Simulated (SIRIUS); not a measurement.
System: MoS₂, space group R3m (No. 160).

Starting cell:
```cif
data_structure
_symmetry_space_group_name_H-M 'P 1'
_symmetry_Int_Tables_number 1
_cell_length_a 6.4149
_cell_length_b 6.4149
_cell_length_c 6.4149
_cell_angle_alpha 28.517
_cell_angle_beta 28.517
_cell_angle_gamma 28.517
_cell_volume 53.18
loop_
_atom_site_label
_atom_site_type_symbol
_atom_site_fract_x
_atom_site_fract_y
_atom_site_fract_z
_atom_site_occupancy
Mo1 Mo 0.00000 0.00000 0.00000 1
S1 S 0.41700 0.41700 0.41700 1
S2 S 0.25000 0.25000 0.25000 1
```

Calculation (SIRIUS 7.12.0): all-electron LAPW DFT, no spin polarisation; energies at scaled volumes of the given cell, shape and fractions fixed, counted from the fit's minimum, third-order Birch-Murnaghan fit. Level: PBEsol.

k mesh 10×10×10; occupations Fermi–Dirac; smearing width 0.05 eV; potentials all electron FP LAPW; program settings basis apw+lo standard, gk cutoff 3.86 1/bohr, pw cutoff 20 1/bohr.

Predict the energy against volume. The volume takes the values 16.66, 17.02, 17.37, 17.73, 18.08, 18.44, 18.79 Å³/atom.

A third-order Birch–Murnaghan fit gives V0 = 17.77 Å³/atom, B0 = 155 GPa and B′ = 4.4. The energy is 37.04 meV/atom at volume 16.66 Å³/atom and 25.80 meV/atom at 18.79 Å³/atom; the lowest computed point is at volume 17.73 Å³/atom (0.01 meV/atom).

```tsv
volume (Å³/atom)	energy (meV/atom)
16.66	37.04
17.02	16.40
17.37	4.39
17.73	0.01
18.08	2.64
18.44	11.43
18.79	25.80
```

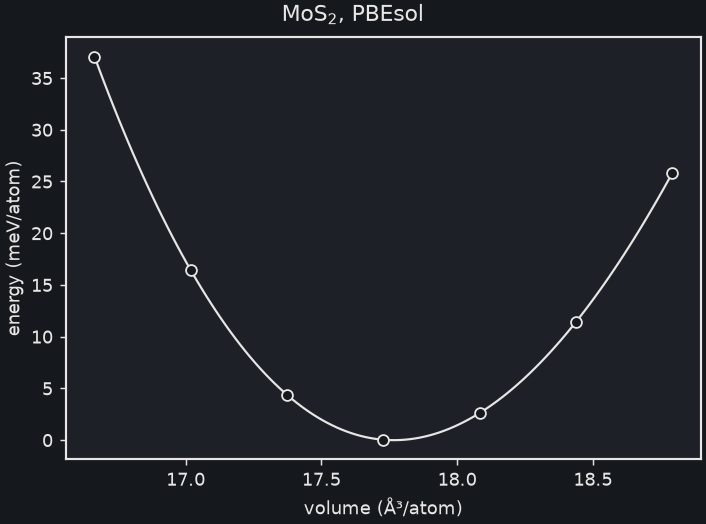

Caveats: the atomic fractions, and in a volume scan the shape, are frozen while scaling, which makes layered, chain and framework solids too stiff.

Timing: a run of the PBEsol equation of state behind this (3 atoms in its input) needed 19 min of wall time on one thread of Intel Xeon 6975P-C (Granite Rapids). The host was shared with other jobs.
